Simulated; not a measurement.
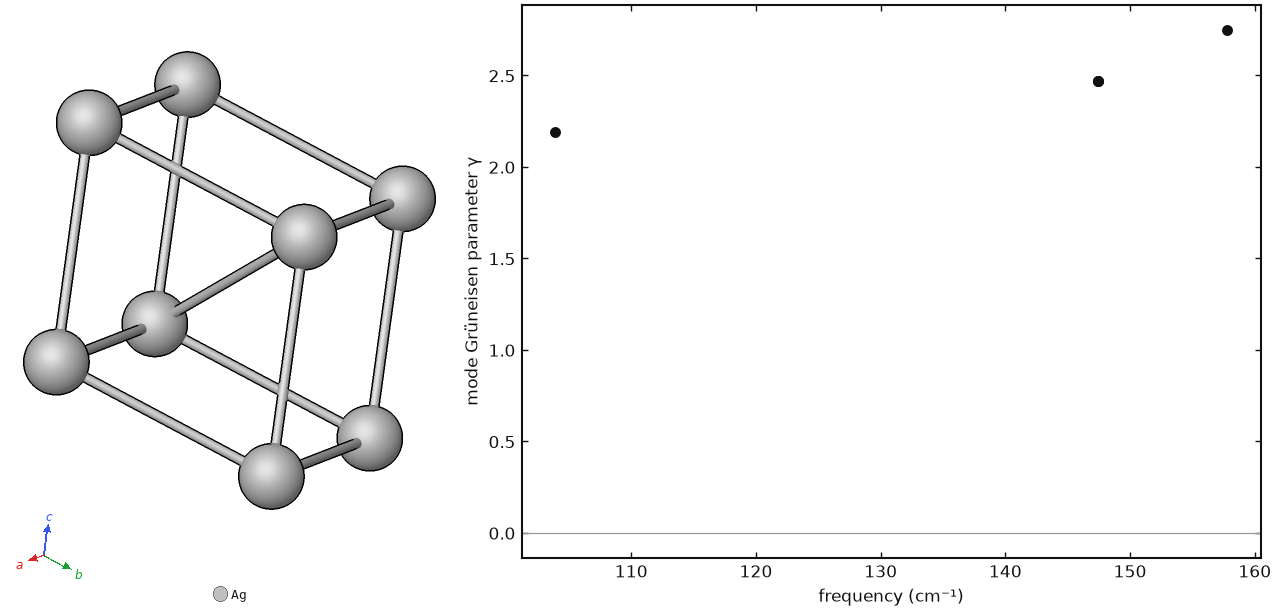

The plot gives the computed mode Grüneisen parameters against frequency for Ag, space group Im-3m (No. 229). The cell is drawn beside the plot.

The given structure:
```
CELL_PARAMETERS angstrom
-1.65074 1.65074 1.65074
1.65074 -1.65074 1.65074
1.65074 1.65074 -1.65074
ATOMIC_POSITIONS crystal
Ag 0.00000 0.00000 0.00000
```

Method: mode Grüneisen parameters, minus d ln(frequency) over d ln(volume), from cells at 0.98 and 1.02 times the rest volume with shape and atoms relaxed, modes matched by rank; plane waves with PAW datasets, Γ-centred k mesh. Level: PBE, no spin polarisation.

```csv
setting,value
wave cutoff,420 eV
k mesh,20×20×20
occupations,Fermi–Dirac
smearing width,0.15 eV
phonon method,linear response
q mesh,2×2×2
```

What range do the mode Grüneisen parameters cover, and does any mode soften under pressure?

Answer. They run from 2.19 to 2.75; none is negative, so every mode shown stiffens under compression.

Note: levels loosely converged; metal sensitive to the k mesh; vibrations at or below zero.

The computed values:

```json
{"at": "(0 0 -0.5)", "frequency (cm⁻¹)": "103.9", "γ": "2.19"}
{"at": "(0 0 -0.5)", "frequency (cm⁻¹)": "157.8", "γ": "2.75"}
{"at": "(-0.5 -0.5 -0.5)", "frequency (cm⁻¹)": "147.4", "γ": "2.47"}
{"at": "(-0.5 -0.5 -0.5)", "frequency (cm⁻¹)": "147.4", "γ": "2.47"}
{"at": "(-0.5 -0.5 -0.5)", "frequency (cm⁻¹)": "147.4", "γ": "2.47"}
```

Wall time of the runs: PBE single point (2 runs), 2.2 to 2.3 s each; PBE cell relaxation, 9.7 s; PBE phonon run (3 runs), 77 to 79 s each. They ran on one thread of Arm Neoverse V2. Launch command: `dft run input.yaml --threads 1 --pin off --max-ram 3072MiB --backend cpu --events-out ev --progress --plain --runs-dir out`. The times give a sense of scale, and aren't a controlled comparison. The hosts were shared with other jobs. The program was a development build.
